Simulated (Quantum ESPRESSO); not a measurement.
**Ge: 7 runs along one coordinate**

System: Ge (P6₃/mmc, 4 atoms in the cell).
Method: Kohn-Sham DFT of a periodic cell, r2SCAN, SG15 PBE 1.2, no spin polarisation (Quantum ESPRESSO 7.5).

The 7 runs differ only in the geometry, by an even scaling of the cell at fixed fractional positions. The structure derives from a Materials Project entry.

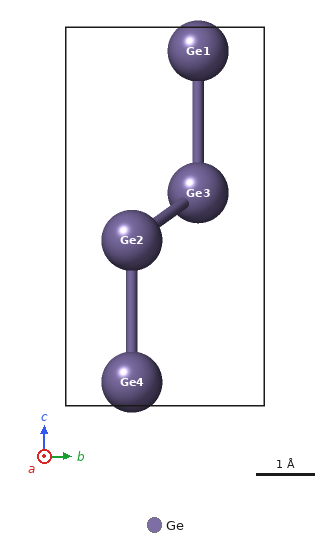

Figure 1. The structure of run 4 (ball-and-stick view of the cell of the calculation, along the a axis; atoms are numbered from 1 in the order of the input). An atom can appear more than once, as a periodic image.

### Input of run 4
```
&CONTROL
  calculation = 'scf'
  prefix = 'pwscf'
  outdir = './tmp'
  pseudo_dir = './pseudo'
  tprnfor = .true.
  tstress = .true.
  disk_io = 'nowf'
/
&SYSTEM
  ibrav = 0
  nat = 4
  ntyp = 1
  ecutwfc = 70
  nbnd = 38
  input_dft = 'r2scan'
  occupations = 'smearing'
  smearing = 'fd'
  degauss = 0.00367493
  nosym = .true.
  nr1 = 48
  nr2 = 48
  nr3 = 72
/
&ELECTRONS
  conv_thr = 1d-08
  electron_maxstep = 120
  mixing_beta = 0.5
/
ATOMIC_SPECIES
Ge    72.6300 Ge_ONCV_PBE-1.2.upf
CELL_PARAMETERS angstrom
   3.9975858431    0.0000000000    0.0000000000
  -1.9987929216    3.4620108940    0.0000000000
   0.0000000000    0.0000000000    6.5993779500
ATOMIC_POSITIONS crystal
Ge     0.3333333333    0.6666666667    0.9370987500
Ge     0.6666666667    0.3333333333    0.4370987500
Ge     0.3333333333    0.6666666667    0.5629012500
Ge     0.6666666667    0.3333333333    0.0629012500
K_POINTS automatic
4 4 2 0 0 0
```

Command:
```bash
OMP_NUM_THREADS=1 mpirun -n 2 pw.x -nk 2 -in pw.in > pw.out
```

Run 5 differs from it as follows:
```diff
-   3.9975858431    0.0000000000    0.0000000000
-  -1.9987929216    3.4620108940    0.0000000000
-   0.0000000000    0.0000000000    6.5993779500
+   4.0240606931    0.0000000000    0.0000000000
+  -2.0120303466    3.4849387866    0.0000000000
+   0.0000000000    0.0000000000    6.6430837134
```

### Results, with one run withheld

| run | volume per atom (Å³) | free energy per atom, from the lowest run given (meV) | pressure (GPa) | gap on the mesh (eV) |
| --- | --- | --- | --- | --- |
| 1 | 21.463 | 6.95 | 2.57 | 0.00 |
| 2 | 21.920 | 1.82 | 1.11 | 0.00 |
| 3 | 22.377 | 0.00 | 0.10 | 0.07 |
| 4 | 22.833 | 1.44 | −1.18 | 0.12 |
| 5 | 23.290 | ? | ? | ? |
| 6 | 23.747 | 14.94 | −3.52 | 0.22 |
| 7 | 24.203 | 26.36 | −4.51 | 0.24 |

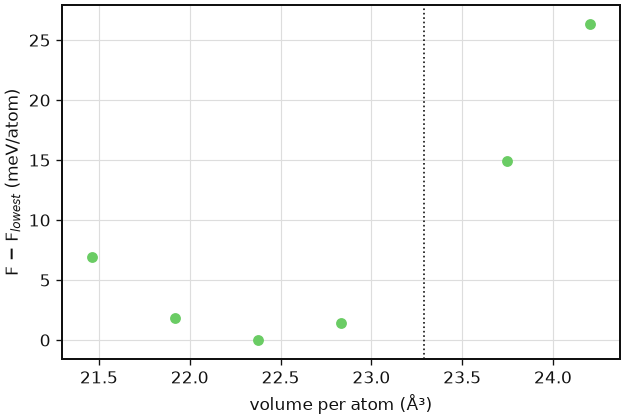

Figure 2. Free energy per atom of the runs given; the dotted line marks run 5.

What should run 5 give?

A cubic polynomial in V^(−2/3) (the Birch–Murnaghan form), fitted to the 6 runs given, misses them by at most 0.11 meV per atom. With x = V^(−2/3) − 0.12465 Å⁻², it reads F = 0.85848 − 1478.8 x + 6.2268e+05 x² − 1.1283e+07 x³ (meV per atom). At run 5 it gives 6.53 meV per atom, and the run itself gives 6.52. The slope of the fit gives a pressure −dF/dV of −2.33 GPa there, and the run prints −2.41 GPa. The two needn't agree exactly: the fit is approximate, and the printed stress is taken on a finite basis. The fit has its minimum at 22.391 Å³ per atom, where V d²F/dV² gives 58.6 GPa. Cell shape and fractional positions are held, so this is the stiffness under even scaling; the relaxed bulk modulus wasn't computed. The gap on the mesh lies between 0.00 eV (run 1) and 0.24 eV (run 7); run 5 has 0.17 eV. These are gaps of this functional on this mesh, which can miss the band edges; they aren't the measured gap.

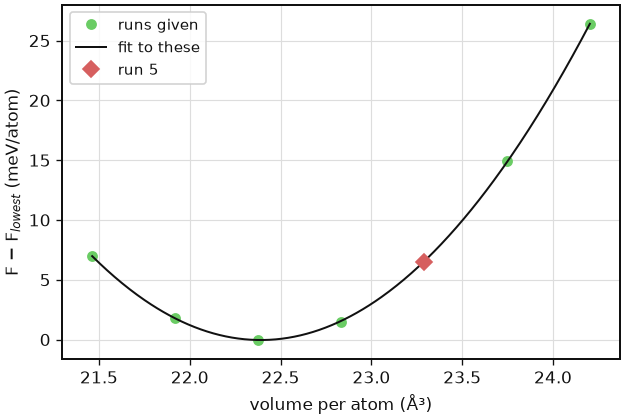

Figure 3. The fit and the withheld run.

### Some lines of the output (run 5)
```
[...]
     total energy              =    -562.65538313 Ry
     total energy              =    -562.69253120 Ry
     total energy              =    -562.69589333 Ry
     total energy              =    -562.69699388 Ry
     total energy              =    -562.69720186 Ry
     total energy              =    -562.69720679 Ry
     total energy              =    -562.69720722 Ry
     total energy              =    -562.69720731 Ry
     total energy              =    -562.69720734 Ry
     the Fermi energy is    10.3501 ev
!    total energy              =    -562.69720734 Ry
     The total energy is F=E-TS. E is the sum of the following terms:
     Computing stress (Cartesian axis) and pressure
          total   stress  (Ry/bohr**3)                   (kbar)     P=      -24.12
```

Notes: Further notes kept with the run: potentials made for another functional. Points of doubt noted for this run: coarse mesh; potentials made for another functional.

Cost: 7 timed runs behind this (r2SCAN single point; inputs of 4 atoms) needed 2.2 to 2.5 min of wall time each (median 2.3 min), on 2 MPI ranks of Arm Neoverse V2. The hosts were shared with other jobs, which can slow a run.
